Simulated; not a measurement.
Read the following structure.

```
Al Ru
1.0
     3.12136    0.00000    0.00000
     0.00000    3.12136    0.00000
     0.00000    0.00000   18.84621
Al Ru
8 4
Direct
  0.00000 0.50000 0.95936
  0.50000 0.00000 0.73589
  0.00000 0.50000 0.40630
  0.50000 0.00000 0.18283
  0.50000 0.00000 0.59370
  0.00000 0.50000 0.26411
  0.50000 0.00000 0.04064
  0.00000 0.50000 0.81717
  0.50000 0.00000 0.88827
  0.00000 0.50000 0.66480
  0.50000 0.00000 0.33520
  0.00000 0.50000 0.11173
```

Work out the structure from the coordinates.

The structure is one of Al2Ru. Its lattice is primitive tetragonal, its space group P4/nmm (No. 129). In the cell are 8 Al, 4 Ru, which makes 4 formula units.

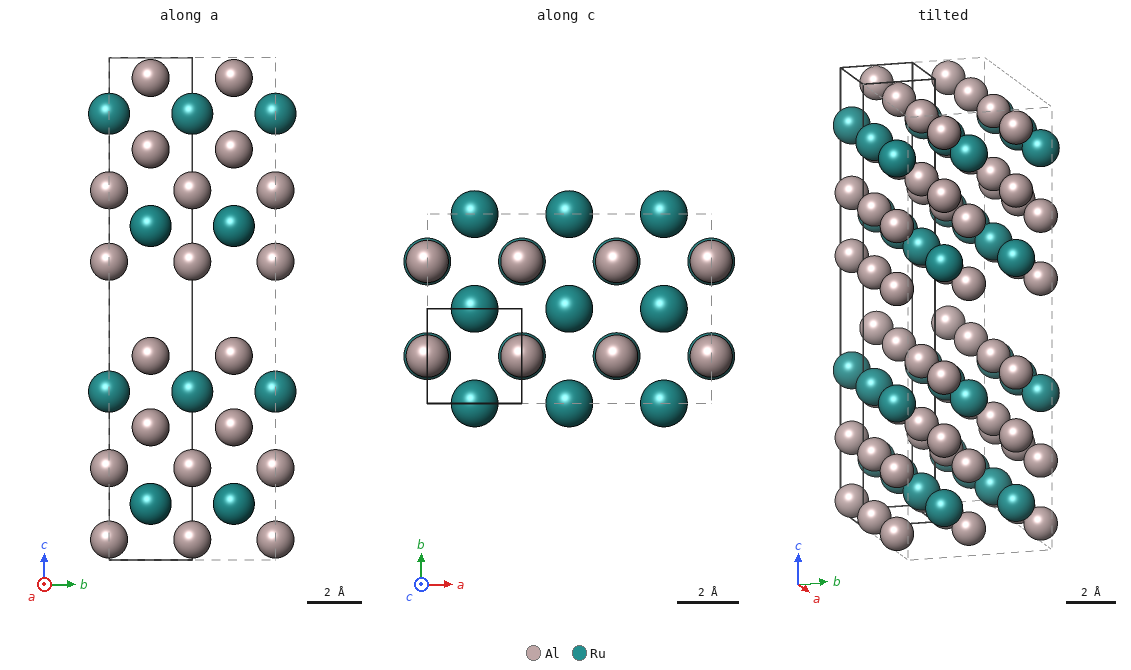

Shown here is a spheres-only view of the crystal, taken along the a axis, along the c axis and slightly off an axis. The drawing covers 3×2×1 cells, and the solid lines enclose one conventional unit cell.

The model was built from a structure listed in the Materials Project. The crystal was then opened or pressed together across a cut. The program was used for an electronic-structure calculation on it.

Time and hardware: the PBEsol single point behind this (12 atoms in its input) took 14 s on 2 threads of Intel Xeon Platinum 8488C (Sapphire Rapids), with a peak memory of 0.86 GiB. The host was shared, so the time is rough. The program was a development build.
